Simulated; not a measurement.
# Energy of YSi₂ along an even scaling of the cell

System: YSi₂ (6 atoms in the cell).
Method: Kohn-Sham DFT of a periodic cell, PBE, built-in PAW, no spin polarisation.

The 5 runs differ only in the geometry, by an even scaling of the cell at fixed fractional positions. The structure derives from a Materials Project entry.

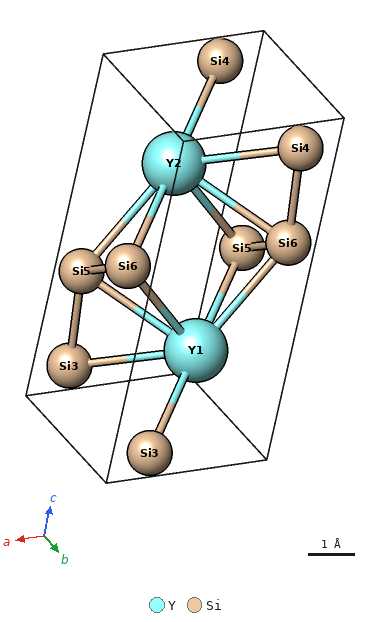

Figure 1. The structure of run 3 (ball-and-stick view of the cell of the calculation, seen at an oblique angle; atoms are numbered from 1 in the order of the input).

**Input of run 3**
```yaml
crystal:
  lattice:
    - [2.8069546507, -2.8057498162, 0.0]
    - [2.8069546507, 2.8057498162, 0.0]
    - [-2.7032998195, 0.0, 7.3141666149]
  atoms:
    - { symbol: "Y", position: [0.37445728, 0.62554272, 0.25] }
    - { symbol: "Y", position: [0.62554272, 0.37445728, 0.75] }
    - { symbol: Si, position: [0.7914055, 0.0429954, 0.08513217] }
    - { symbol: Si, position: [0.2085945, 0.9570046, 0.91486783] }
    - { symbol: Si, position: [0.9570046, 0.2085945, 0.41486783] }
    - { symbol: Si, position: [0.0429954, 0.7914055, 0.58513217] }
hamiltonian:
  xc: pbe
  pseudopotentials: { kind: paw }
kpoints:
  mp_grid: { grid: [7, 7, 4] }
scf:
  occupations: { method: fermi_dirac, width: 0.05 }
output:
  forces: true
  stress: true
  eigenvalues: true
```

Command:
```bash
dft run input.yaml --threads 2 --pin off --max-ram 5120MiB --backend cpu --events-out ev --progress --plain --runs-dir out
```

Run 4 differs from it as follows:
```diff
-    - [2.8069546507, -2.8057498162, 0.0]
-    - [2.8069546507, 2.8057498162, 0.0]
-    - [-2.7032998195, 0.0, 7.3141666149]
+    - [2.8438925005, -2.842671811, 0.0]
+    - [2.8438925005, 2.842671811, 0.0]
+    - [-2.7388736335, 0.0, 7.410416687]
```

**Results, with one run withheld**

| run | volume per atom (Å³) | free energy per atom, from the lowest run given (meV) | pressure (GPa) |
| --- | --- | --- | --- |
| 1 | 18.049 | 25.62 | 6.87 |
| 2 | 18.433 | 11.98 | 4.55 |
| 3 | 19.201 | 0.00 | 0.60 |
| 4 | 19.969 | ? | ? |
| 5 | 20.353 | 12.81 | −3.92 |

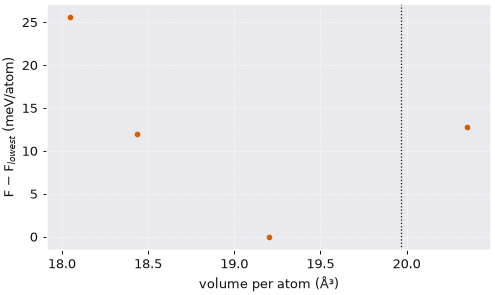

Figure 2. Free energy per atom of the runs given; the dotted line marks run 4.

Fit the runs given and predict run 4.

A quadratic polynomial in V^(−2/3) (the Birch–Murnaghan form), fitted to the 4 runs given, misses them by at most 0.05 meV per atom. With x = V^(−2/3) − 0.14056 Å⁻², it reads F = 1.5855 + 2136.2 x + 6.062e+05 x² (meV per atom). At run 4 it gives 4.93 meV per atom, and the run itself gives 5.00. The slope of the fit gives a pressure −dF/dV of −2.59 GPa there, and the run prints −2.57 GPa. The fit has its minimum at 19.339 Å³ per atom, where V d²F/dV² gives 86 GPa. Cell shape and fractional positions are held, so this is the stiffness under even scaling; the relaxed bulk modulus wasn't computed.

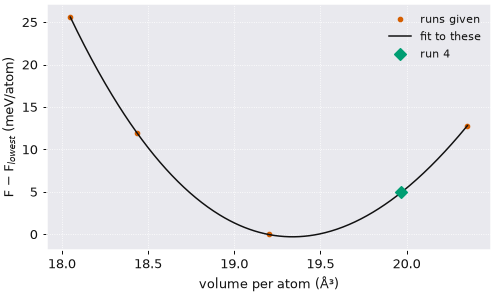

Figure 3. The fit and the withheld run.

**Output, shortened to warnings, some set-up lines, iterations and results (run 4)**
```
Basis set: ecut = 420 eV, 2357 PW (Γ), exchange–correlation on 54×54×108 points (8 copies of the dense FFT grid, shifted against one another)
Symmetry: 4 space group operations
k-points: 60 of 196
Initial density: superposition of atomic densities (neutral atoms: chi_scale 0, normalization atom), corrected by the library's trained network
[...]
SCF iter   1: F=—  HF=-10243.866448 eV  |F-HF|=—  |Δ(HF+E_count)|=         —  Δρ=1.61e-3  dr2=4.24e-3  ethr=1.77e-3  ⟨swp⟩=6.6  Hψ=7842  notcnv=0
SCF iter   2: F=—  HF=-10243.864251 eV  |F-HF|=—  |Δ(HF+E_count)|=   2.20e-3  Δρ=9.33e-4  dr2=1.55e-3  ethr=1.12e-5  ⟨swp⟩=2.2  Hψ=2801  notcnv=0  defer=2
SCF iter   3: F=—  HF=-10243.863986 eV  |F-HF|=—  |Δ(HF+E_count)|=   2.65e-4  Δρ=1.29e-4  dr2=1.79e-5  ethr=4.08e-6  ⟨swp⟩=2.0  Hψ=2123  notcnv=0  defer=2
SCF iter   4: F=—  HF=-10243.863989 eV  |F-HF|=—  |Δ(HF+E_count)|=   3.20e-6  Δρ=5.19e-5  dr2=3.13e-6  ethr=4.72e-8  ⟨swp⟩=2.4  Hψ=2531  notcnv=0  defer=2
SCF iter   5: F=-10243.863990 eV  HF=-10243.863990 eV  |F-HF|=1.00e-8  |Δ(HF+E_count)|=   4.34e-7  Δρ=6.57e-6  dr2=5.46e-8  ethr=8.24e-9  ⟨swp⟩=2.0  Hψ=2465  notcnv=0  defer=2
SCF iter   6: F=-10243.863990 eV  HF=-10243.863990 eV  |F-HF|=4.71e-10  |Δ(HF+E_count)|=   1.57e-8  Δρ=1.91e-6  dr2=4.49e-9  ethr=1.44e-10  ⟨swp⟩=3.8  Hψ=6270  notcnv=0
SCF 1 converged in 6 iterations: F = -10243.863990 eV  dr2 = 4.49e-9
SCF converged after 6 iterations
Free energy (F): -10243.863990 eV
Harris-Foulkes:  -10243.863990 eV  (|F-HF|=4.71e-10)
Internal energy: -10243.842625 eV  (E = F + TS)
E sigma→0 (E₀):  -10243.853307 eV
Entropy (-TS):   -0.021364 eV (-3.561 meV/atom)
Fermi energy:    10.427874 eV
--- Per-component energies (eV) ---
  E_band       = -156.498526
  E_kinetic    = 774.018729
  E_local      = -1248.298507  (includes V_loc(G=0)·N_el)
  E_nonlocal   = 201.869343
  E_hartree    = 410.394254
  E_xc         = -570.646216
  E_vxc        = -589.581857  (∫ρ·V_xc dr)
  E_paw        = -7700.889755  (= ΣΔE_a)
  E_vpaw       = -115.294875  (= ΣTr[D̂ρ^β])
  E_aug_tail   = 0.000030  (compensation charges beyond the density's cutoff)
  E_ewald      = -2110.290503
  E_smearing   = -0.021364  (= −TS)
  E_closure    = -0.000000  (closes the sum)
  Σ components = -10243.863990   (vs F -10243.863990, Δ=0.00e0)
--- Forces (eV/Å), atoms counted from 1 ---
  atom   1  Y      0.00000000    -0.02079082    -0.00000000
  atom   2  Y     -0.00000000     0.02079082     0.00000000
  atom   3  Si    -0.02665483     0.00166933     0.08849788
  atom   4  Si     0.02665483    -0.00166933    -0.08849788
  atom   5  Si     0.02665483     0.00166933    -0.08849788
  atom   6  Si    -0.02665483    -0.00166933     0.08849788
  max |Σ_I F_I| component: 2.78e-17 eV/Å
--- Stress (GPa, compression-positive) ---
       -2.751439       0.000000      -0.162145
        0.000000      -2.581589       0.000000
       -0.162145       0.000000      -2.377111
  P = ⅓ Tr σ = -2.5700 GPa (-25.700 kbar)
```

Timing: 5 timed runs behind this (PBE single point; inputs of 6 atoms) took 3.9 to 7.8 s of wall time each (median 4.1 s), on 2 threads of Intel Xeon at 2.8 GHz (Skylake/Cascade Lake). The hosts were shared, so the times are rough. The program was a development build.
